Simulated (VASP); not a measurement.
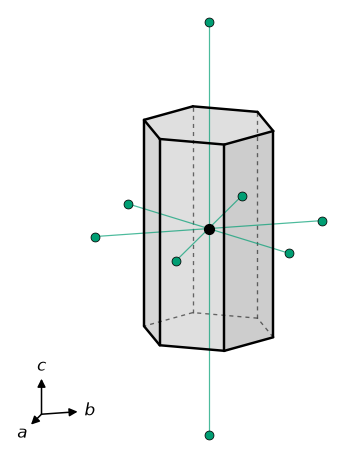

For TaSeS, the geometry relaxed with VASP Kohn-Sham DFT of a periodic cell, SCAN, VASP PAW PBE potentials, recommended (VASP 6.6.1): the Wigner–Seitz cell of the crystal's lattice, with lines to the lattice points that define its faces. Geometry calculated from the standardised cell; symmetry tolerance 0.002 Å.

a = 3.421 Å, b = 3.421 Å, c = 6.320 Å, α = 90.00°, β = 90.00°, γ = 120.00°; lattice centring P.

Q: Describe the polyhedron.

A: A hexagonal prism: 8 faces (6 with 4 edges, 2 with 6 edges), 18 edges, 12 vertices. Its volume is that of the primitive cell, 64.1 Å³.

Q: Which lattice vectors do the faces bisect?

A:
| example | length (Å) | faces | edges of each | area (Å²) |
| --- | --- | --- | --- | --- |
| a | 3.42 | 6 | 4 | 12.5 |
| c | 6.32 | 2 | 6 | 10.1 |

The SCAN cell relaxation behind this (3 atoms in its input) took 19 min of wall time on one MPI rank of Intel Xeon Platinum 8488C (Sapphire Rapids). Launch command: `mpirun -np 1 vasp_std > vasp.out`. The host was shared with other jobs, which can slow a run.
